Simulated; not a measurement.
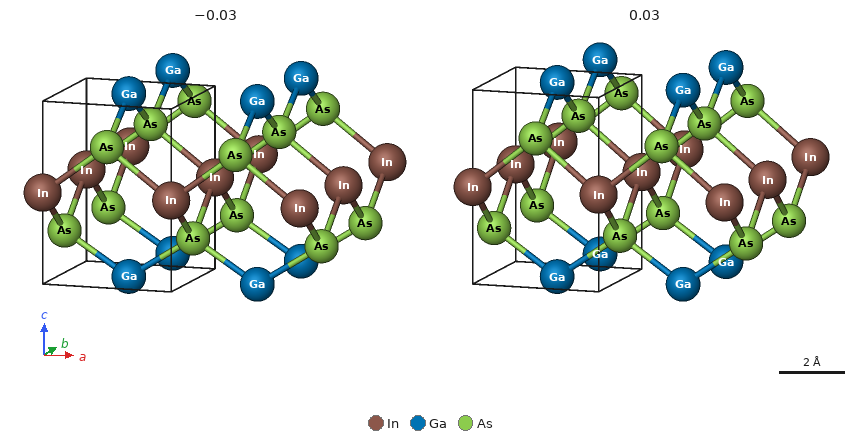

A crystal of InGaAs₂ (set up in P-4m2), under uniaxial strain along c (a, b and atoms relaxed), with energies (extrapolated to zero smearing) counted from the relaxed crystal, which is the row at zero. The picture shows the first and the last member. The picture is a ball-and-stick view of the cell of the calculation, repeated 2 × 2 × 1 with one cell outlined, seen slightly off an axis.

Computed with an electronic-structure code: DFT r2SCAN, scalar-relativistic, plane waves, PAW. Settings: plane-wave cutoff 500 eV; k-point mesh 8 × 8 × 6; occupations gaussian; smearing width 0.01 eV; no spin polarisation; force threshold 0.008 eV/Å.

| strain | energy (meV/atom) | a (Å) | c (Å) | band gap (eV) |
| --- | --- | --- | --- | --- |
| −0.03 | 4.67 | 4.196 | 5.745 | 0.40 |
| −0.02 | 2.09 | 4.181 | 5.804 | 0.37 |
| −0.01 | ? | ? | ? | ? |
| 0.0 | 0.00 | 4.153 | 5.922 | 0.30 |
| 0.01 | 0.55 | 4.139 | 5.982 | 0.25 |
| 0.02 | 2.19 | 4.125 | 6.041 | 0.21 |
| 0.03 | 4.96 | 4.113 | 6.100 | 0.16 |

### One row is withheld. What does the calculation give there?

A parabola through three neighbouring rows (−0.03, −0.02, 0.0) gives, with Lagrange weights, (−0.3333)(4.67) + (1.0000)(2.09) + (0.3333)(0.00) = 0.53 meV/atom. The calculation gives 0.53 meV/atom (a = 4.167 Å, c = 5.863 Å). The estimate is right to the digits shown. For the gap a parabola through the rows −0.03, −0.02, 0.0 gives 0.34 eV, and the calculation 0.34 eV (semilocal gaps, lower than measured ones as a rule). From the first member to the last: As–In 2.610 → 2.634 Å, As–Ga 2.478 → 2.490 Å.

The whole series:

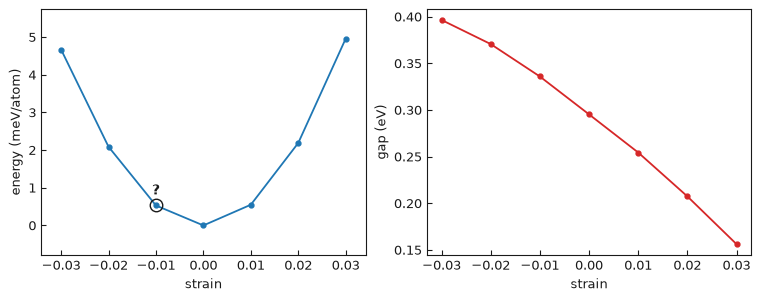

Whether another phase lies lower wasn't checked.

Wall-clock times with 4 atoms in the input, where recorded: r2SCAN single point, 36 s; r2SCAN cell relaxation (6 runs), 2 to 2.9 min each. They ran on one thread of Intel Xeon Platinum 8375C (Ice Lake). Launch command: `dft run input.yaml --threads 1 --pin off --max-ram 2560MiB --backend cpu --events-out ev --progress --plain --runs-dir out`. The times give a sense of scale, and aren't a controlled comparison. The hosts were shared, so the times are rough. The program was a development build.
